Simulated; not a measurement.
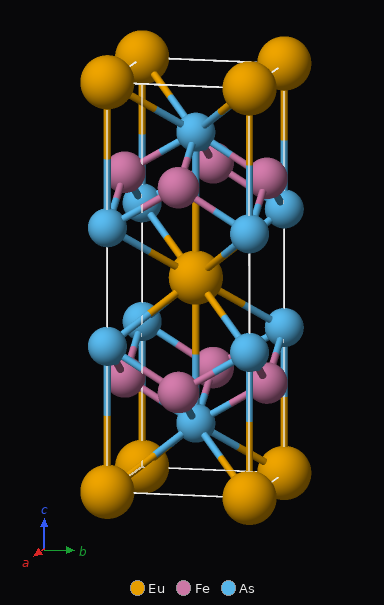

Structure drawing (ball-and-stick), viewed slightly off an axis. The wireframe shows the conventional unit cell.

EuFe2As2, ThCr₂Si₂ type, space group I4/mmm (No. 139), a = 3.966 Å, b = 3.966 Å, c = 11.275 Å, α = 90.00°, β = 90.00°, γ = 90.00°. Provenance: a structure as deposited in the Crystallography Open Database. Earlier steps of the study, as a rule a relaxation of our own, may have changed the cell and positions, so they can lie some per cent off the listed ones. An electronic-structure calculation with the program was run on it.

This one geometry was computed with an electronic-structure code (DFT, plane waves, PAW) at three levels of theory: PBE+U (U_eff = 3.00 eV on Eu f), PBE+U with spin-orbit coupling (U_eff = 6.00 eV on Eu f) and PBE+U (U_eff = 7.00 eV on Eu f).

Q: How does the band gap change with the level of theory?

A: All levels give a metal.

Q: Collect the results in a table.

A:
| level | cutoff (eV) | k-mesh of the run's cell | gap (eV) | pressure (GPa) | absolute moment (μB/atom) |
| --- | --- | --- | --- | --- | --- |
| PBE+U (U_eff = 3.00 eV on Eu f) | 420 | 6×6×6 | metal | -0.7 | 1.47 |
| PBE+U with spin-orbit coupling (U_eff = 6.00 eV on Eu f) | 420 | 6×6×6 | metal | -0.1 | 1.47 |
| PBE+U (U_eff = 7.00 eV on Eu f) | 420 | 6×6×6 | metal | 0.1 | 1.48 |

Gaps are taken on the k-mesh, the band path or extra points of each run.

Wall-clock times with 5 atoms in the input: PBE+U single point (2 runs), 7 to 8.6 s each; PBE+U single point with spin-orbit coupling, 63 s. They ran on 4 threads of Arm Neoverse V2. Launch command: `dft run input.yaml --threads 4 --pin off --max-ram 7168MiB --backend cpu --events-out ev --progress --plain --runs-dir out`. This isn't a like-for-like benchmark. The hosts were shared with other jobs. The program was a development build.
